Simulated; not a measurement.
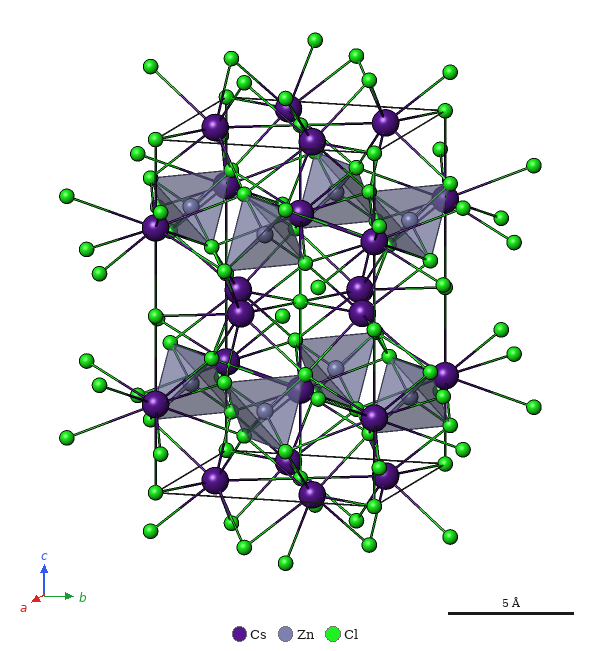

The figure gives a polyhedral picture of the atoms, viewed slightly off an axis. The edges of the conventional unit cell are marked. Some neighbours outside the box are added.

Cell parameters: a = 9.263 Å, b = 9.263 Å, c = 14.504 Å, α = 90.00°, β = 90.00°, γ = 90.00°.

The composition is Cs$_{3}$ZnCl$_{5}$.

> Which of the Bravais lattices applies?

Body-centred tetragonal.

> What are the neighbours of Zn?

Four Cl in a tetrahedral arrangement at about 2.3 Å.

> Does the bonding give isolated units, chains, sheets or a framework?

With all bonds counted the structure is a three-dimensional framework. Leaving out the bonds to Cs, what remains is separate ZnCl4 groups.

> Identify the polyhedra and their connectivity.

The polyhedra are ZnCl4 tetrahedra; they share no atoms with one another.

It goes back to a structure listed in the Materials Project. Earlier steps of the study may have refined or changed the cell and positions. The program was used for an electronic-structure calculation on it.

Run time: the run behind this (18 atoms in its input) took 3.5 min on one thread of AMD EPYC 7R43 (Zen 3). Command: `dft run input.yaml --threads 1 --pin off --max-ram 2560MiB --backend cpu --events-out ev --progress --plain --runs-dir out`. The host was shared, and the program was a development build.
